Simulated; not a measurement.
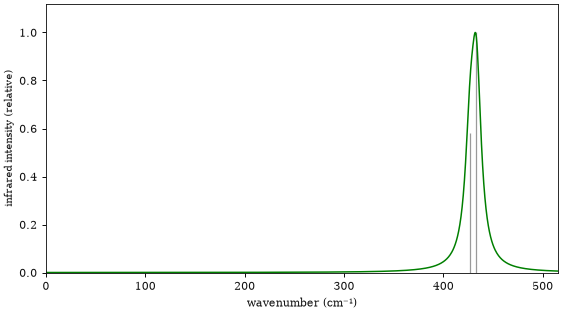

The figure shows the infrared spectrum of the zone-centre phonons. Lines are broadened by Lorentzians of 12 cm⁻¹ full width; the spectrum is scaled to its strongest line. These are zero-field (TO) frequencies; inactive modes don't show.

How it was computed, with an electronic-structure code: perturbation theory at the zone centre of a relaxed insulator, optical modes (intensities summed over a level), dielectric tensors and Born charges, a negative frequency is imaginary, spin-unpolarised plane waves. Level: PBEsol.

### For which of these solids was it computed?
A. NaLuS₂, R-3m (No. 166), 21.1 Å³/atom
B. AlP, P6_3mc (No. 186), 20.5 Å³/atom
C. WN₂, P-6m2 (No. 187), 9.4 Å³/atom

B, AlP: strongest line at 433.2, highest clear line at 433.2 cm⁻¹. The others give: NaLuS₂, strongest line at 190.9, highest clear line at 244.8 cm⁻¹; WN₂, strongest line at 563.0, highest clear line at 748.0 cm⁻¹.

For AlP, limits of the calculation: response not fully shown to be converged on the k mesh.

For NaLuS₂, limits of the calculation: response not fully shown to be converged on the k mesh.

For WN₂, limits of the calculation: response not fully shown to be converged on the k mesh.

Timing: 3 timed runs behind this (PBEsol phonon) took 19 s to 3.6 min of wall time each, on 2 threads of various AMD EPYC and Intel Xeon processors. Launch command: `dft run input.yaml --threads 2 --pin off --max-ram 2211MiB --backend cpu --events-out ev --progress --plain --runs-dir out`. The hosts were shared with other jobs. The program was a development build.
